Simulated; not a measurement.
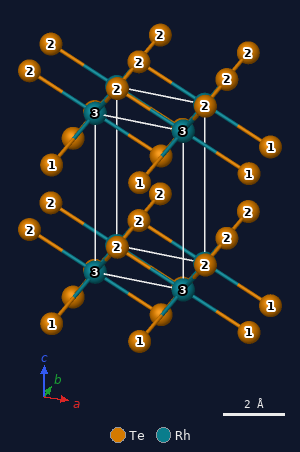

Starting structure of a crystal of Te2Rh (set up in P-3m1). A ball-and-stick model of the cell of the calculation, seen slightly off an axis.

The run lets the atoms move in a fixed cell, from this start: strain = -0.02. The cell is held at a strain of −2.0 % (one member of a series).

The calculation used an electronic-structure code, Kohn-Sham DFT of a periodic cell, PBE, built-in PAW.

The input:
```yaml
crystal:
  lattice:
    - [3.8416, 0.0, 0.0]
    - [-1.9208, 3.3269231911, 0.0]
    - [0.0, 0.0, 5.41]
  atoms:
    - { symbol: Te, position: [0.6666666667, 0.3333333333, 0.75] }
    - { symbol: Te, position: [0.3333333333, 0.6666666667, 0.25] }
    - { symbol: Rh, position: [0.0, 0.0, 0.0] }
hamiltonian:
  xc: pbe
  pseudopotentials: { kind: paw }
kpoints:
  mp_grid: { grid: [8, 8, 5] }
scf:
  occupations: { method: fermi_dirac, width: 0.05 }
output:
  forces: true
  stress: true
  eigenvalues: true
relax:
  f_tol: 0.01
  max_steps: 40
```

Command:
```bash
dft run input.yaml --threads 2 --pin off --max-ram 5632MiB --backend cpu --events-out ev --progress --plain --runs-dir out
```

What does the optimiser find from here?

The largest moves, 0.074 Å, are those of Te1 and Te2. Te2 goes along +c. Rh stays in place. The lattice vectors keep their values. Some distances before and after: Te1–Rh3 2.598 → 2.637 Å. The space group stays P-3m1 (No. 164). Over 2 accepted moves (4 points after the start) the energy falls by 62.3 meV per cell of the calculation. Largest force component: 0.85 eV/Å at the start, 0.0021 eV/Å at the end. The line search rejected the trial step at point 1 of the run. 1 step only repeated the SCF at the same geometry. At step 1 the optimiser overshot: the energy rose above the start, and later steps came back. The run took 9.1 s on 2 threads of Arm Neoverse V2 (shared host), peak memory 0.39 GiB.

After the run, drawn alike:

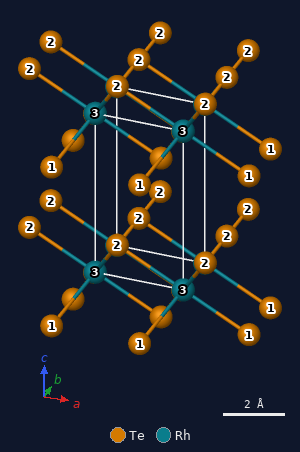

Limits of the set-up: layers or molecules are held without a dispersion correction, so their spacing is unreliable.
